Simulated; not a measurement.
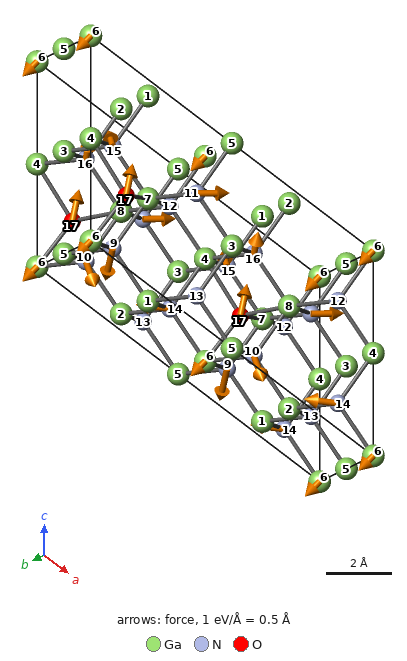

Starting geometry of a defect cell of composition Ga₈N₈O with the computed forces as orange arrows. Style: ball-and-stick. Shown: the conventional cell (2 times the calculation's cell), from a free direction. Lengths and directions refer to the drawn axes.

Case: O interstitial, charge +0, atoms relaxed.

Theory: DFT PBE, scalar-relativistic, plane waves, PAW. Settings: plane-wave cutoff 420 eV; k-point mesh 3 × 3 × 3; occupations gaussian; smearing width 0.02 eV; no spin polarisation; atoms relaxed in a fixed cell; force threshold 0.02 eV/Å; at most 60 steps.

What follows when this structure is relaxed?

It isn't relaxed: the largest force vector, on N10, is 2.77 eV/Å. The atoms end up moving mostly along the starting forces (cosine between the two patterns 0.93). Over 3 accepted moves (4 points after the start) the energy falls by 0.762 eV per cell of the calculation. The largest force component goes from 2.8 to 0.016 eV/Å. 1 step only repeated the SCF at the same geometry. O17 moves most: 0.13 Å roughly along +c. Largest moves by element: O 0.13 Å, N 0.10 Å, Ga 0.02 Å. The cell doesn't change. Some distances before and after: Ga4–O17 2.085 → 1.959 Å, Ga6–O17 1.852 → 1.959 Å, Ga4–N14 1.970 → 2.023 Å, Ga1–N14 1.970 → 1.917 Å. Bond angles that change, for instance: N9–Ga7–O17 67.1° → 73.0°, Ga6–O17–Ga8 114.9° → 109.5°, Ga4–O17–Ga7 104.1° → 109.5°.

Limits of the set-up: the periodic images lie only 6.4 Å apart, so the values are limited by the cell's size.

Timing: a run of the PBE relaxation behind this (17 atoms in its input) took 51 s (wall time) on 4 threads of Arm Neoverse V1, with a peak memory of 0.77 GiB. The command was `dft run input.yaml --threads 4 --pin off --max-ram 8192MiB --backend cpu --events-out ev --progress --plain --runs-dir out`. The host was shared with other jobs. The program was a development build.
